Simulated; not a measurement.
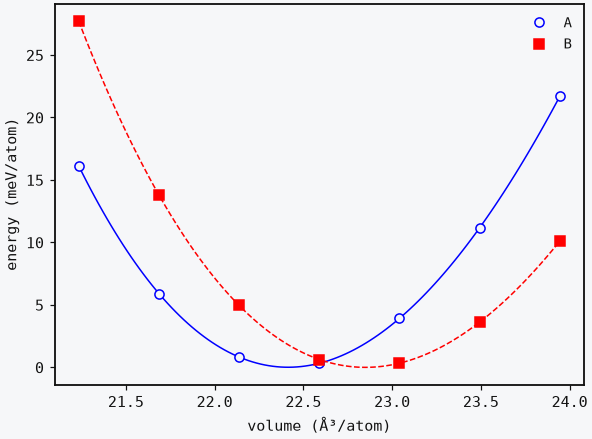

The figure compares two calculations of the energy against volume, each curve from its own zero. The first is for GaAs, space group F-43m (No. 216).

The cell holds 2 atoms.

Method: plane-wave DFT, no spin polarisation; energies at scaled volumes of the given cell, shape and fractions fixed, counted from the fit's minimum, third-order Birch-Murnaghan fit. Level: PBE with D3(BJ).

k mesh 8×8×8; occupations Fermi–Dirac; smearing width 0.05 eV; potentials built-in PAW; wave cutoff 420 eV; density cutoff 1680 eV.

In the second, the level changes from PBE with D3(BJ) to r2SCAN with D3(BJ). The second calculation uses wave cutoff 500.0 eV.

### Which of A and B is the second calculation, and what did the change do?

A. The equilibrium volume falls from 22.85 to 22.41 Å³/atom (−1.9 %) and the bulk modulus rises from 67.5 to 75.2 GPa (+11 %).

V0 and the bulk modulus come from third-order Birch–Murnaghan fits.

Run times: 16 timed runs behind this (inputs of 2 atoms) took 1.2 to 22 s of wall time each (median 2.8 s), on 2 threads of Arm Neoverse V1. The hosts were shared, and the program was a development build.
